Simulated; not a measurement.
System: ZrOs, space group Pm-3m (No. 221).

Structure:
```cif
data_structure
_symmetry_space_group_name_H-M 'P 1'
_symmetry_Int_Tables_number 1
_cell_length_a 3.2630
_cell_length_b 3.2630
_cell_length_c 3.2630
_cell_angle_alpha 90.000
_cell_angle_beta 90.000
_cell_angle_gamma 90.000
_cell_volume 34.74
loop_
_atom_site_label
_atom_site_type_symbol
_atom_site_fract_x
_atom_site_fract_y
_atom_site_fract_z
_atom_site_occupancy
Zr1 Zr 0.50000 0.50000 0.50000 1
Os1 Os 0.00000 0.00000 0.00000 1
```

One of the inputs:
```
crystal:
  lattice:
    - [3.263, 0.0, 0.0]
    - [0.0, 3.263, 0.0]
    - [0.0, 0.0, 3.263]
  atoms:
    - { symbol: Zr, position: [0.5, 0.5, 0.5] }
    - { symbol: Os, position: [0.0, 0.0, 0.0] }
kpoints:
  mp_grid: { grid: [13, 13, 13] }
  band_path:
    path:
      - [0.0, 0.0, 0.0]
      - [0.0, 0.5, 0.0]
      - [0.5, 0.5, 0.0]
      - [0.0, 0.0, 0.0]
      - [0.5, 0.5, 0.5]
      - [0.0, 0.5, 0.0]
      - [0.5, 0.5, 0.5]
      - [0.5, 0.5, 0.0]
    npoints: 8
scf:
  occupations: { method: fermi_dirac, width: 0.05 }
hamiltonian:
  xc: pbe
  pseudopotentials: { kind: all_electron, lapw: { basis_error: 0.0005 } }
output:
  forces: true
  stress: true
  eigenvalues: true
  fatbands: true
  populations: true
  dos: { projected: true, de: 0.2, e_range: [-14, 8] }
```

How it was computed, with an electronic-structure code: periodic Kohn-Sham DFT of a crystal at fixed atoms, scaled to the stated factor times the given cell; pressure positive in compression, energy less spherical unpolarised free atoms. Level: PBE.

- method: all-electron LAPW
- relativity: scalar
- k mesh: 13×13×13
- occupations: Fermi–Dirac
- smearing width: 0.05 eV
- basis error target: 0.5 (meV/atom)
- nucleus: Gaussian

V(given) is 17.37 Å³/atom.

Describe the result: the energy less free atoms and pressure against V/V(given). The V/V(given) takes the values 0.96, 0.98, 1.00, 1.02, 1.04.

A third-order Birch–Murnaghan fit gives V0 = 17.68 Å³/atom, B0 = 208 GPa and B′ = 3.9. The energy less free atoms is −9.6539 eV/atom at V/V(given) 0.96 and −9.6898 eV/atom at 1.04; the lowest computed point is at V/V(given) 1.02 (−9.6949 eV/atom). The pressure falls from 13.7 GPa at V/V(given) 0.96 to −4.2 GPa at 1.04, and changes sign near 1.02.

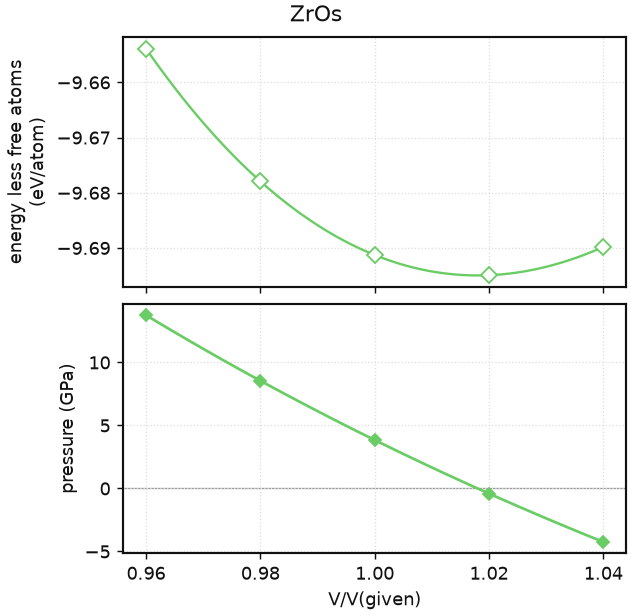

Note: no spin-orbit coupling on heavy atoms.

Timing: 5 timed runs behind this (inputs of 2 atoms) needed 42 to 59 s of wall time each (median 43 s), on one thread (processor not recorded). The program was a development build.
